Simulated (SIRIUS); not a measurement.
System: CaCl$_{2}$, space group Pnnm (No. 58), 6 atoms in the cell.

```cif
data_structure
_symmetry_space_group_name_H-M 'Pnnm'
_symmetry_Int_Tables_number 58
_cell_length_a 6.2400
_cell_length_b 6.4300
_cell_length_c 4.2000
_cell_angle_alpha 90.000
_cell_angle_beta 90.000
_cell_angle_gamma 90.000
_cell_volume 168.52
loop_
_atom_site_label
_atom_site_type_symbol
_atom_site_symmetry_multiplicity
_atom_site_Wyckoff_symbol
_atom_site_fract_x
_atom_site_fract_y
_atom_site_fract_z
_atom_site_occupancy
Ca1 Ca 2 a 0.50000 0.50000 0.50000 1
Cl1 Cl 4 g 0.22500 0.82500 0.50000 1
```

Method: PBEsol, all-electron FP-LAPW, no spin polarisation, no spin-orbit coupling, 5×4×6 k mesh, Fermi-Dirac smearing of 0.05 eV (SIRIUS 7.12.0).

What does the calculation give for the electronic structure? The path is Γ–X–S–Y–Γ–Z–U–R–T–Z.

The bands leave a gap. The gap along this path is 5.29 eV and direct: both edges lie at Γ. The top valence level at Γ is a single band, not degenerate (spin aside). The next level lies only 0.14 eV lower. The top valence band spans 0.6 eV and the lowest conduction band 1.1 eV. The direct gaps are 6.11 eV at S, 5.98 eV at Z and 6.88 eV at X.

LDA, GGA and most meta-GGA functionals understate gaps. In reduced coordinates of the cell that was run, X is (0, 0, 0.5), S is (0.5, 0, 0.5), Y is (0.5, 0, 0), Z is (0, 0.5, 0), U is (0, 0.5, 0.5), R is (0.5, 0.5, 0.5) and T is (0.5, 0.5, 0).

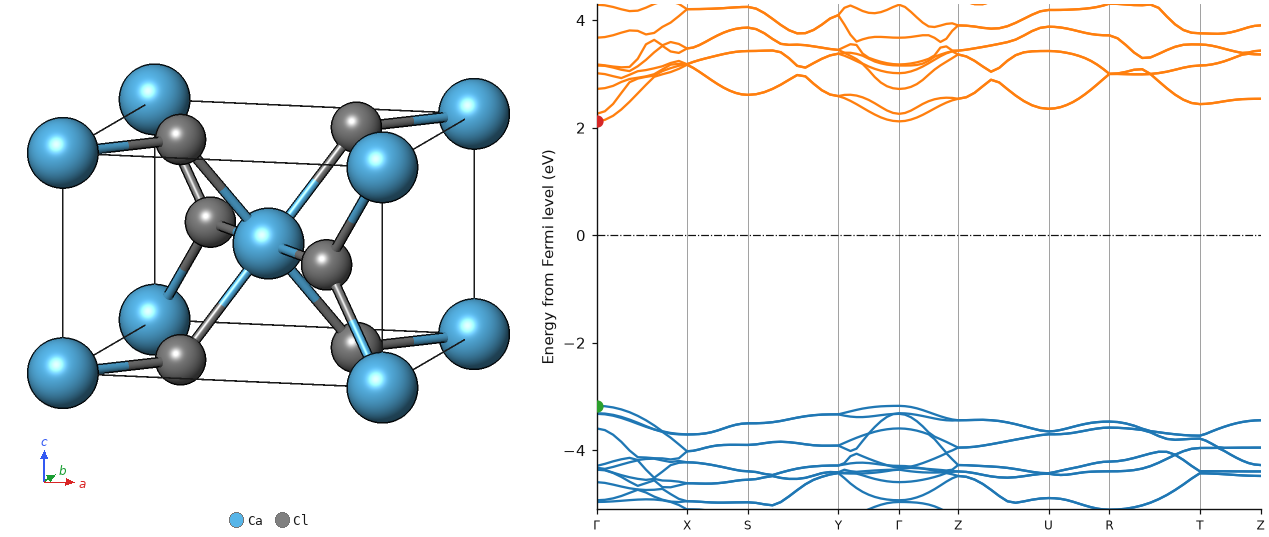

Band structure, beside the structure. Energies are counted from the Fermi level. The path runs straight from each named point to the next.

A run of the PBEsol band structure behind this (6 atoms in its input) took 12 min on one thread of AMD EPYC 7R43 (Zen 3). The host was shared, so the time is rough.
